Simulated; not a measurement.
# TiSb: what the fields show

```
Ti Sb
1.0
     4.05481    0.00000    0.00000
    -2.02741    3.51157    0.00000
     0.00000    0.00000    6.23562
Ti Sb
2 2
Direct
  0.00000 0.00000 0.00000
  0.00000 0.00000 0.50000
  0.33333 0.66667 0.25000
  0.66667 0.33333 0.75000
```

Space group P6₃/mmc; computed without spin polarisation.

All numbers below come from DFT r2SCAN, scalar-relativistic, plane waves, PAW.

In a PAW calculation such maps are meaningful between the atoms, not at the nuclei.

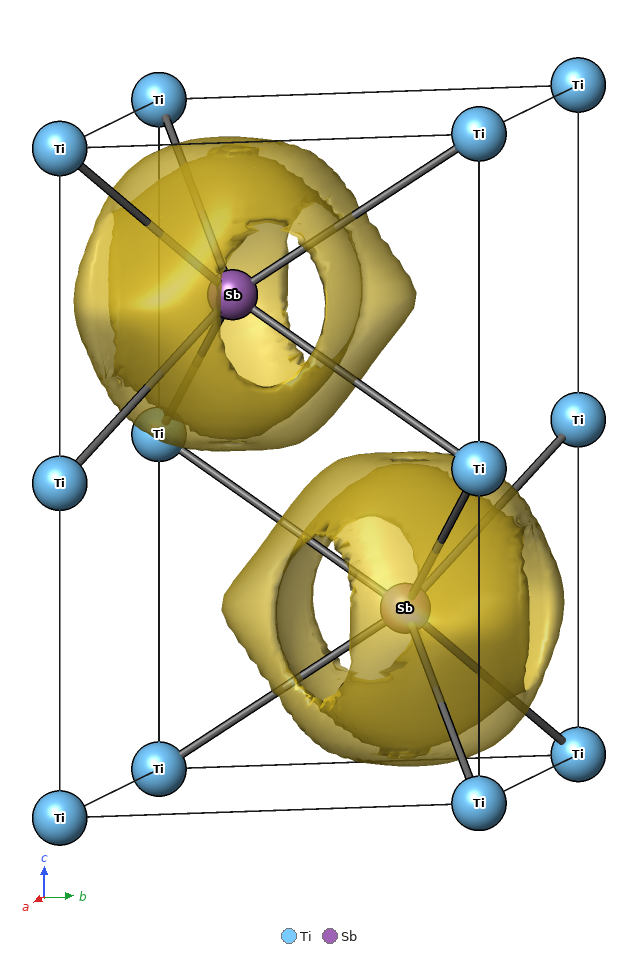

Figure 1. Isosurface of the electron localisation function at 0.55 (yellow), seen slightly off an axis. Core shells and regions of very low density are left out. Sticks mark near contacts.

Identify the bonds, lone pairs and shells in this picture.

The surface consists of two regions wrapped around Sb (the valence shell of each), counted in one cell of 4 atoms. Regions shared between cells count once. Profiles from the grid: Ti–Sb (2.81 Å): the ELF reaches about 0.60 near the midpoint.

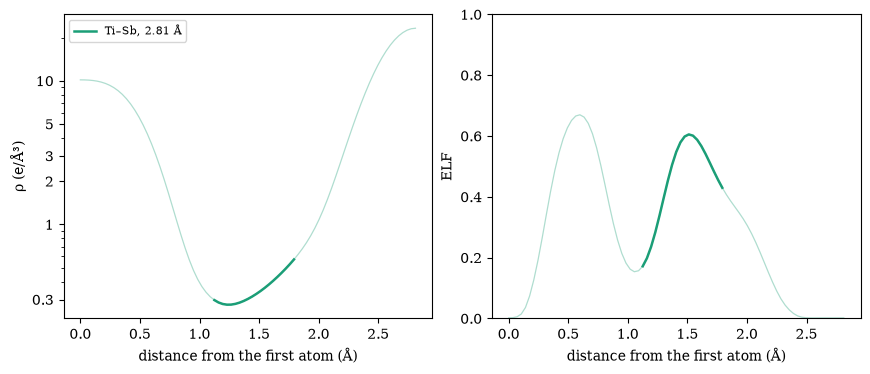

Figure 2. Valence pseudo-density and electron localisation function along straight lines between neighbouring atoms. Thin, pale parts lie inside the atomic spheres.

What can be read from the curves?

Ti–Sb (2.81 Å): ρ is about 0.3 e/Å³ halfway; the ELF reaches about 0.60 near the midpoint.

Does the calculation give a band gap?

It has no gap at the Fermi level at this level of theory.

Which way does charge flow, and how much by Bader's partition?

Electrons move from Ti towards Sb. Bader charges: Ti +1.26 and Sb −1.26 e.

Cost: the r2SCAN single point behind this (4 atoms in its input) needed 71 s of wall time on one thread of Intel Xeon 6975P-C (Granite Rapids). Command: `dft run input.yaml --threads 1 --pin off --max-ram 2560MiB --backend cpu --events-out ev --progress --plain --runs-dir out`. The host was shared, so the time is rough. The program was a development build.
